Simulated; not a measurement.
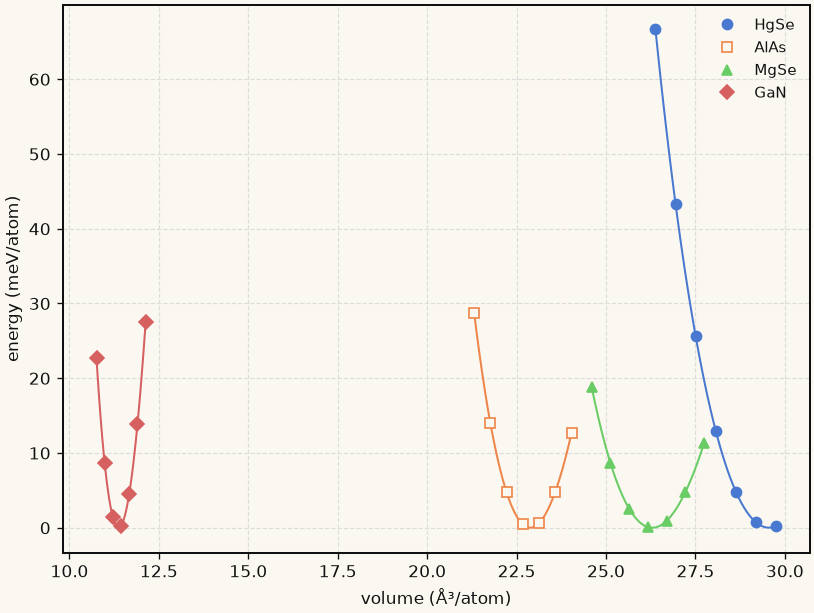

Method: plane-wave DFT, no spin polarisation; energies at scaled volumes of the given cell, shape and fractions fixed, counted from the fit's minimum, third-order Birch-Murnaghan fit. Level: r2SCAN.

- occupations: Fermi–Dirac
- smearing width: 0.05 eV
- potentials: built-in PAW
- wave cutoff: 500 eV
- density cutoff: 2000 eV

Energy against volume, with one curve for each compound, for AlAs, GaN, HgSe and MgSe (all in space group F-43m (No. 216)).

Settings that differ: HgSe: k mesh 8×8×8; AlAs: k mesh 8×8×8; MgSe: k mesh 8×8×8; GaN: k mesh 10×10×10.

The fitted equilibrium volumes, smallest first, are GaN 11.374, AlAs 22.881, MgSe 26.291, HgSe 29.554 Å³/atom. The fitted bulk moduli, smallest first, are MgSe 49.6, HgSe 50.2, AlAs 75.9, GaN 196.5 GPa.

Note: spin-orbit coupling left out, heavy elements (HgSe).

Cost: 4 timed runs behind this (r2SCAN equation of state; inputs of 2 atoms) took 16 to 28 s of wall time each, on 1 to 2 threads of various AMD EPYC and Intel Xeon processors. The hosts were shared with other jobs. The program was a development build.
